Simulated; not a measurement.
System: rocksalt BaS, space group Fm-3m (No. 225), 2 atoms in the primitive cell, relaxed with r2SCAN; cubic a = 6.424 Å. Starting point: PBE, built-in PAW set, no spin polarisation, no spin-orbit coupling, 6×6×6 k mesh, 420 eV cutoff, fixed occupations. Many-body step: G0W0 with empty bands 197, screening cutoff 120 eV and frequency treatment contour deformation.

In PBE the smallest gap over these k points is 2.23 eV, with direct gaps of 2.34 eV at X, 3.60 eV at Γ and 6.49 eV at L.

Question: What does G0W0 give?

Answer: Over the k points that were corrected, the smallest gap goes from 2.23 eV in PBE (Γ to X) to 3.44 eV in G0W0 (Γ to X), a change of +1.21 eV (+54 %). Counted from the valence top, the lowest empty level moves by +1.21 eV at X, +1.15 eV at Γ and +1.31 eV at L; over the 13 points that were corrected the shifts run from +1.15 to +1.40 eV: a spread of 0.25 eV on a mean of 1.30 eV, so one scissor shift describes this level only roughly. The top filled level also moves against the valence top, by −0.08 eV at (0.00, 0.33, −0.33). The quasiparticle weight (renormalisation factor) lies between 0.74 and 0.81 for the top filled and first empty levels.

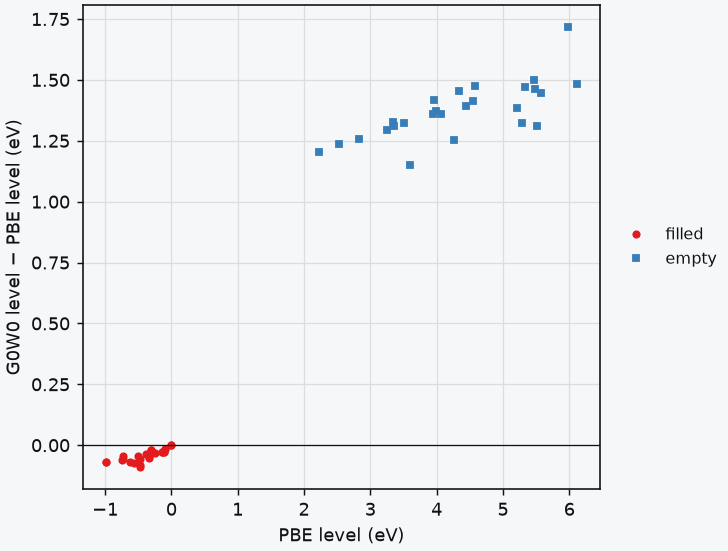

Change of each level from PBE to G0W0 against its PBE energy, both sets counted from their own valence top.

```csv
k point,PBE direct gap (eV),G0W0 direct gap (eV)
X,2.34,3.58
Γ,3.60,4.75
L,6.49,7.87
```

Spin-orbit coupling is left out, which matters for Ba. Bands, cutoffs and mesh are finite, so these values aren't at the basis limit.

Timing: the run behind this (2 atoms in its input) took 20 s on one NVIDIA H100 GPU, with 2 threads of AMD EPYC 7R13 (Zen 3). The host was shared with other jobs. The program was a development build.
